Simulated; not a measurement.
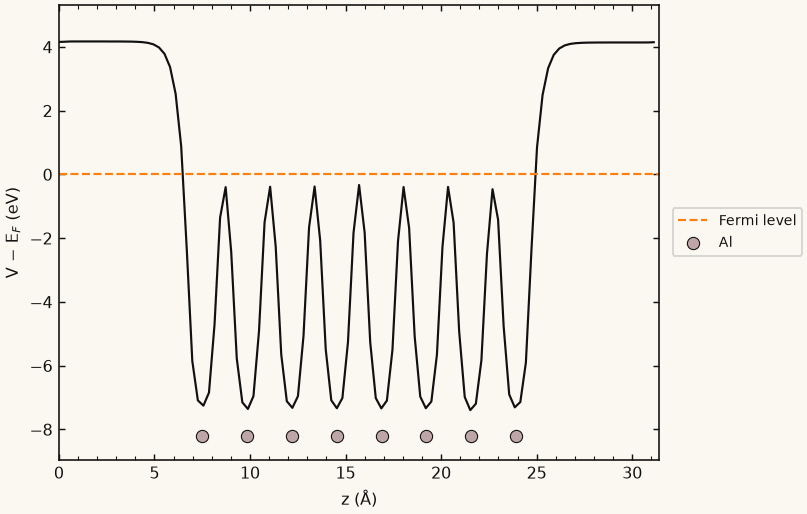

Plane-averaged electrostatic potential energy of an electron across the slab; circles at the bottom mark the heights of the atoms.

System: a (001) slab cut from Al (P6_3/mmc), unrelaxed, 8 atoms in the cell.

```cif
data_structure
_symmetry_space_group_name_H-M 'P 1'
_symmetry_Int_Tables_number 1
_cell_length_a 2.8543
_cell_length_b 2.8543
_cell_length_c 31.4206
_cell_angle_alpha 90.000
_cell_angle_beta 90.000
_cell_angle_gamma 120.000
_cell_volume 221.69
loop_
_atom_site_label
_atom_site_type_symbol
_atom_site_fract_x
_atom_site_fract_y
_atom_site_fract_z
_atom_site_occupancy
Al1 Al 0.33333 0.66667 0.23870 1
Al2 Al 0.00000 0.00000 0.31336 1
Al3 Al 0.66667 0.33333 0.38801 1
Al4 Al 0.00000 0.00000 0.46267 1
Al5 Al 0.33333 0.66667 0.53733 1
Al6 Al 0.00000 0.00000 0.61199 1
Al7 Al 0.66667 0.33333 0.68664 1
Al8 Al 0.00000 0.00000 0.76130 1
```

Computed with an electronic-structure code: DFT PBE, scalar-relativistic, plane waves, PAW, no spin polarisation, 12×12×1 k mesh, Gaussian smearing of 0.1 eV.

Question: What is the work function?

Answer: The work function is 4.14 eV on the top face and 4.17 eV on the bottom face. The two vacuum levels nearly agree, so the slab has next to no dipole along its normal.

Question: How thick are slab and vacuum?

Answer: The outermost atoms are 16.4 Å apart, which leaves 15.0 Å of vacuum in a cell 31.4 Å high.

Time and hardware: the PBE single point behind this (8 atoms in its input) needed 11 s on one thread of virtual AMD Turin (Zen 5), with a peak memory of 0.43 GiB. Launch command: `dft run input.yaml --threads 1 --pin off --max-ram 2560MiB --backend cpu --events-out ev --progress --plain --runs-dir out`. The host was shared, so the time is rough. The program was a development build.
